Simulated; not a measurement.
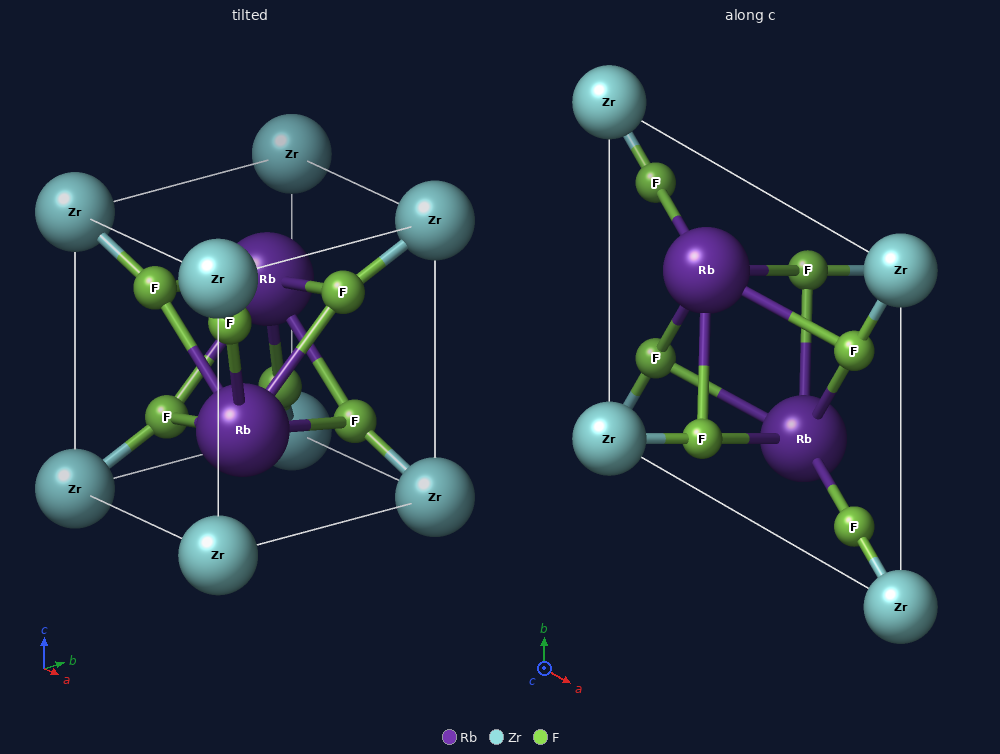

We look at a ball-and-stick model of the crystal slightly off an axis and along the c axis. The frame is the conventional unit cell; atoms at its boundary are shown with their periodic copies.

Rb₂ZrF₆, space group P-3m1 (No. 164), a = 6.121 Å, b = 6.121 Å, c = 4.768 Å, α = 90.00°, β = 90.00°, γ = 120.00°. The cell started as a structure as deposited in the Crystallography Open Database. Earlier steps of the study may have refined or changed the cell and positions. It was run through an electronic-structure code as a DFT input.

This one geometry was computed with an electronic-structure code (DFT, plane waves, PAW) at five levels of theory: PBE with spin-orbit coupling, PBE, HSE06, PBE0 and r2SCAN. It was relaxed beforehand with r2SCAN.

**Which level gives the highest pressure at this volume, and what does that say about its equilibrium volume?**

Highest: PBE with spin-orbit coupling (2.7 GPa) and PBE (2.7 GPa), which points to the largest equilibrium volume. Lowest, with the smallest volume: HSE06 (0.5 GPa), PBE0 (0.5 GPa) and r2SCAN (0.0 GPa). Levels within 0.5 GPa of each other can't be told apart.

**How does the band gap change with the level of theory?**

PBE with spin-orbit coupling: a gap of 6.96 eV, indirect, though the smallest direct gap is only 10 meV larger; PBE: a gap of 6.98 eV, indirect; r2SCAN: a gap of 7.62 eV, indirect, though the smallest direct gap is only 10 meV larger; HSE06: a gap of 9.14 eV, indirect, though the smallest direct gap is only 5 meV larger; PBE0: a gap of 9.93 eV, indirect, though the smallest direct gap is only 4 meV larger.

**Collect the results in a table.**

| level | cutoff (eV) | k-mesh of the run's cell | gap (eV) | pressure (GPa) |
| --- | --- | --- | --- | --- |
| PBE with spin-orbit coupling | 420 | 6×6×6 | 6.96 | 2.7 |
| PBE | 420 | 6×6×6 | 6.98 | 2.7 |
| HSE06 | 420 | 6×6×4 | 9.14 | 0.5 |
| PBE0 | 420 | 6×6×4 | 9.93 | 0.5 |
| r2SCAN | 500 | 6×6×6 | 7.62 | 0.0 |

Gaps are taken on the k-mesh, the band path or extra points of each run.

Cost: 5 timed runs behind this (inputs of 9 atoms) needed 4.2 s to 2.9 min of wall time each (median 10 s), on 2 threads of AMD EPYC 7R13 (Zen 3), plus one NVIDIA H100 GPU for 3 of the runs. Among them: PBE band structure, 9.6 s on 2 threads; r2SCAN single point, 10 s on 2 threads; HSE06 single point, 69 s on one NVIDIA H100 GPU, with 2 threads; PBE0 single point, 2.9 min on one NVIDIA H100 GPU, with 2 threads. The times give a sense of scale, and aren't a controlled comparison. The hosts were shared with other jobs. The program was a development build.
